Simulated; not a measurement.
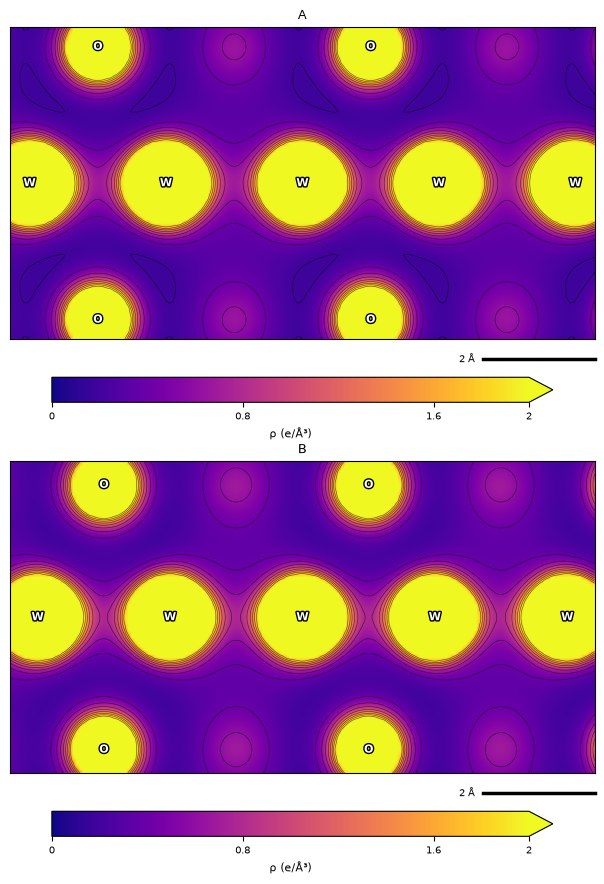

W₃O. The valence electron density of two cells that differ in size and shape, on the (001) plane of each (indices in the axes of the calculation cell), at one length scale and on one colour scale: A has 15.0 Å³ an atom and B 13.9.

Space group P4₂/mmc; a cell that goes back to a database of computed crystals (as listed there, or changed since), not necessarily the ambient phase.

These are results of an electronic-structure code, DFT PBEsol, scalar-relativistic, plane waves, PAW, not measurements.

### What does the compression do to the bonding and the properties?

From the larger cell to the smaller, the shortest W–O contact goes from 2.74 to 2.66 Å, and the density at its midpoint from 0.2 to 0.23 e/Å³; W–W goes from 2.45 to 2.38 Å, and the density at its midpoint from 0.69 to 0.78 e/Å³; the pressure goes from −14 to 4.2 GPa.

Cost: two timed runs behind this (PBEsol single point; inputs of 8 atoms) needed 15 s of wall time each, on 2 threads of Intel Xeon at 2.7 GHz. The hosts were shared, and the program was a development build.
